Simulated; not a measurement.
Nb$_{2}$N

```
CELL_PARAMETERS angstrom
5.31587 0.00000 0.00000
-2.65793 4.60368 0.00000
0.00000 0.00000 4.98817
ATOMIC_POSITIONS crystal
Nb 0.00000 0.33357 0.75131
Nb 0.33357 0.00000 0.75131
Nb 0.66643 0.66643 0.75131
Nb 0.00000 0.66643 0.24869
Nb 0.66643 0.00000 0.24869
Nb 0.33357 0.33357 0.24869
N 0.66667 0.33333 0.50000
N 0.33333 0.66667 0.50000
N 0.00000 0.00000 0.00000
```

Space group P-31m; a structure taken from a database or generated by program, which may or may not match a known phase; computed without spin polarisation.

Theory: DFT PBE, scalar-relativistic, plane waves, PAW.

Predict the valence pseudo-density and electron localisation function between the atoms.

Answer. Nb–N (2.17 Å): the density is about 0.6 e/Å³ at the midpoint; the ELF peaks at about 0.80 in the valence shell of N, 0.6 Å from its nucleus, and drops to about 0.20 between the two atoms: no shared electron pair shows on this line.
Bader's partition of the density gives Nb +0.86 and N −1.71 e.

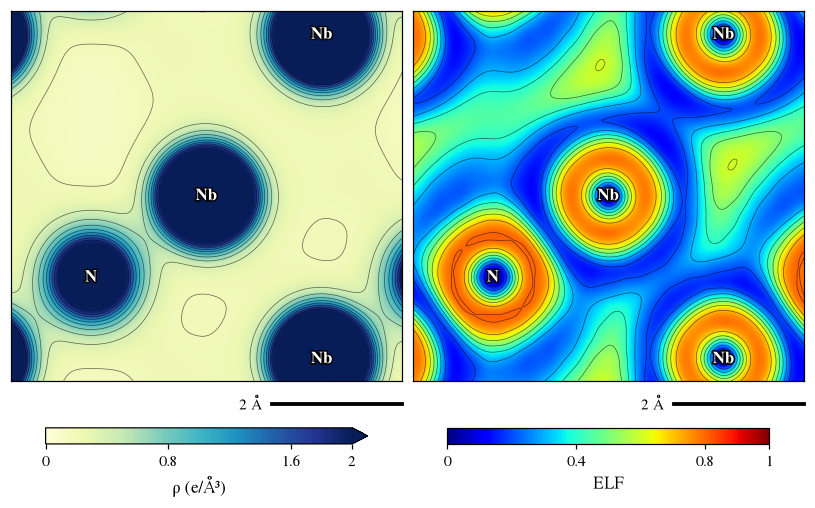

Computed valence pseudo-density and electron localisation function on the (100) plane of the conventional cell, in this order. 

Core electrons are frozen (PAW), and the valence fields are smoothed inside the atomic spheres.

Run time: the PBE single point behind this (9 atoms in its input) took 4.4 min on one thread of Arm Neoverse V2, with a peak memory of 1.4 GiB. The command was `dft run input.yaml --threads 1 --pin off --max-ram 2560MiB --backend cpu --events-out ev --progress --plain --runs-dir out`. The host was shared, and the program was a development build.
